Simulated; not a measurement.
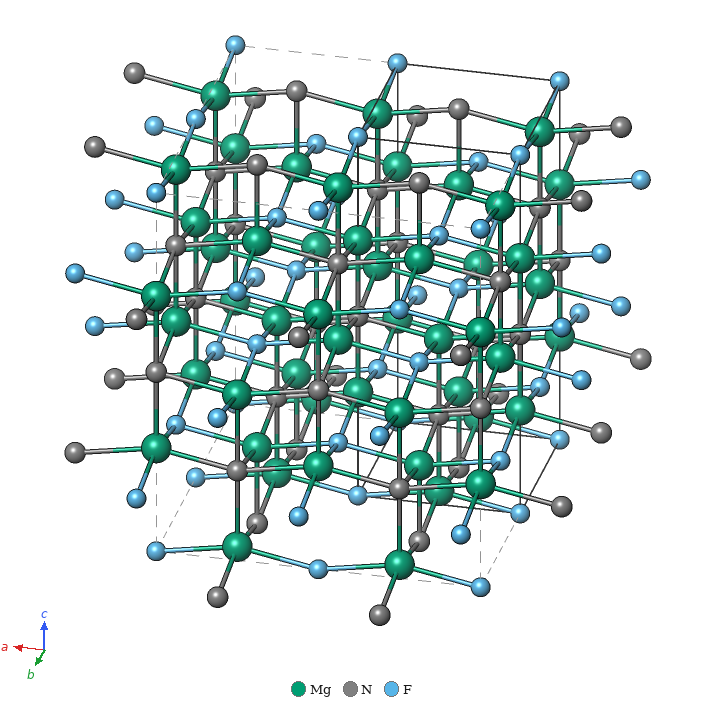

An orthographic ball-and-stick view of the structure, from a general direction. The drawing covers 2×2×1 cells, and the solid lines enclose one conventional unit cell. Some atoms of the next cells are drawn as well.

The composition is Mg₂NF.

### What surrounds each F atom?

Four Mg in a distorted square planar arrangement.

### What does the coordination shell of N look like?

Each N has six Mg in a distorted octahedral arrangement.

### What extended units do the bonds make?

The bonds build a three-dimensional framework.

The structure was taken from a structure as deposited in the Crystallography Open Database. The geometry comes from a coarse first relaxation with DFT PBE, scalar-relativistic, plane waves, PAW.

Time and hardware: the PBE cell relaxation behind this (8 atoms in its input) needed 17 s of wall time on 4 threads of Intel Xeon Platinum 8375C (Ice Lake), with a peak memory of 0.53 GiB. The host was shared, and the program was a development build.
